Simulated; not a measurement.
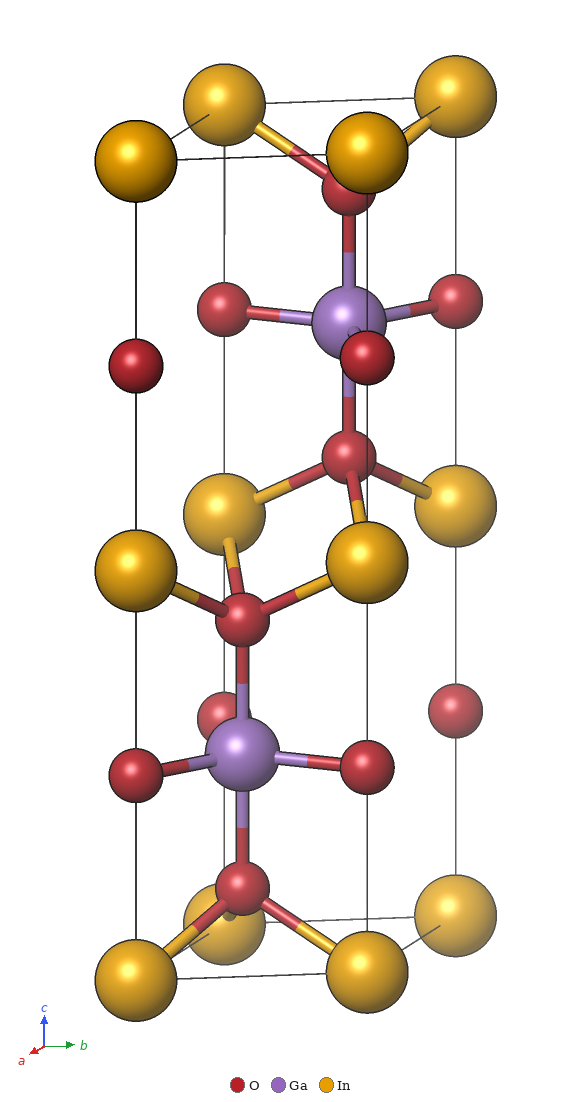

We look at a ball-and-stick model of the crystal slightly off an axis. The conventional unit cell is drawn as a box.

Edges and angles: a = 3.310 Å, b = 3.310 Å, c = 12.039 Å, α = 90.00°, β = 90.00°, γ = 120.00°.

The bonds drawn are Ga–O up to 2.44 Å, In–O up to 2.70 Å (cut-off distances).

Q: What is the formula unit?

A: InGaO₃. The cell holds 2 In, 2 Ga, 6 O, counting shared atoms by their share.

Q: What space-group symmetry does the structure have?

A: P6_3/mmc (No. 194), with O on 4f, O on 2b, Ga on 2d and In on 2a.

Q: What is the coordination of Ga?

A: Five O in a trigonal bipyramidal arrangement at about 1.9 to 2.0 Å.

Provenance: a structure as deposited in the Crystallography Open Database; not relaxed. It was the input of a calculation with the program.

Time and hardware: the run behind this (10 atoms in its input) needed 3.3 min of wall time on one thread (processor not recorded). The program was a development build.
